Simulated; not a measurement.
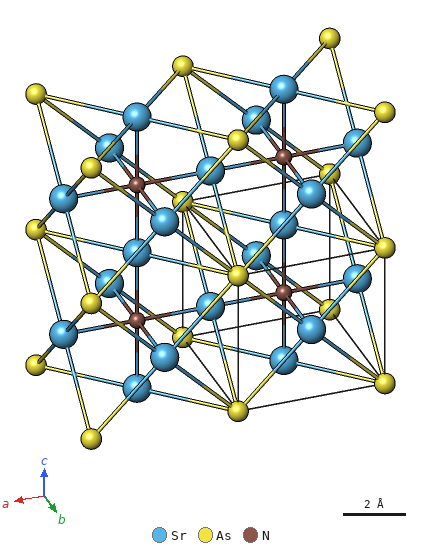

This is a crystal of Sr3AsN (built on the database structure type) at its r2SCAN-relaxed geometry. The picture is a ball-and-stick view of the cell of the calculation, repeated 2 × 1 × 2 with one cell outlined, seen from a free direction.

Theory: DFT, r2SCAN, plane waves, PAW. Settings: plane-wave cutoff 500 eV; k-point mesh 6 × 6 × 6; occupations fixed; no spin polarisation.

The variant: All lengths are scaled by −1.2 % (volume −3.5 %). The atoms were relaxed with r2SCAN under that strain, and this is a single point on that geometry.

> Predict the response.

It costs 5.4 meV per atom. Pressure: 0.0 GPa before, 2.0 GPa after. All forces vanish by symmetry. Among the bonded contacts that change: As–Sr 3.597 → 3.555 Å, N–Sr 2.544 → 2.514 Å. The space group stays Pm-3m (No. 221).

Run times: of two timed runs behind this (r2SCAN single point; inputs of 5 atoms), the shorter needed 4.5 s of wall time and the longer 4.6 s, on 4 threads of Arm Neoverse V1. The hosts were shared, so the times are rough. The program was a development build.
